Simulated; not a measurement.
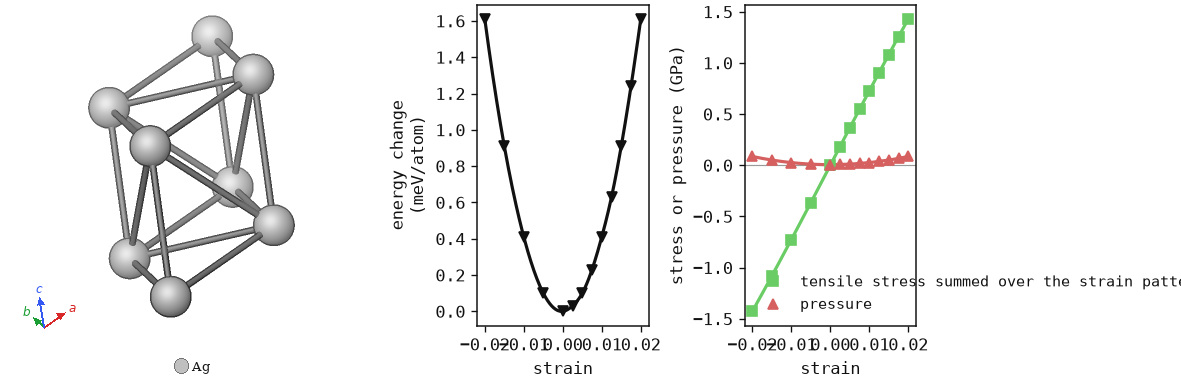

Method: homogeneous strain of a crystal along one Voigt pattern with engineering shear, fractional coordinates fixed, by plane-wave density functional theory with PAW datasets, free energies less that of the undisturbed cell, pressure positive in compression; scalar-relativistic. Level: PBE, no spin polarisation.

```tsv
setting	value
wave cutoff	420 eV
k mesh	24×24×24
occupations	Gaussian
smearing width	0.15 eV
k shift	(0, 0, 0) (mesh steps)
start	relaxed
strain pattern	(1, -1, 0, 0, 0, 0) (xx yy zz yz xz xy with engineering shear)
```

Structure:
```yaml
crystal:
  lattice:
    - [0.00000, 2.07360, 2.07360]
    - [2.07360, 0.00000, 2.07360]
    - [2.07360, 2.07360, 0.00000]
  atoms:
    - { symbol: Ag, position: [0.00000, 0.00000, 0.00000] }
```

Energy change, tensile stress summed over the strain pattern and pressure against strain for Ag, space group Fm-3m (No. 225). The cell is drawn beside the plot.

The points at strain −0.015, −0.005, 0.01 and 0.02 follow from computed ones by symmetry.

The energy change is 1.61 meV/atom at strain −0.0200 and 1.61 meV/atom at 0.0200; the lowest computed point is at strain 0.0000 (0.00 meV/atom), and no other minimum shows. The tensile stress summed over the strain pattern rises from −1.428 GPa at strain −0.0200 to 1.428 GPa at 0.0200, and changes sign near 0.0000. The pressure goes from 0.086 GPa at strain −0.0200 to 0.086 GPa at 0.0200, not monotonically, with a low of 0.006 GPa at 0.0000. The slope of tensile stress is 73.1 GPa.

Cost: 9 of the runs behind this (PBE single point) took 6 to 27 s of wall time each (median 20 s), on one thread of Arm Neoverse V2. Launch command: `dft run input.yaml --threads 1 --pin off --max-ram 2560MiB --backend cpu --events-out ev --progress --plain --runs-dir out`. The hosts were shared, and the program was a development build.
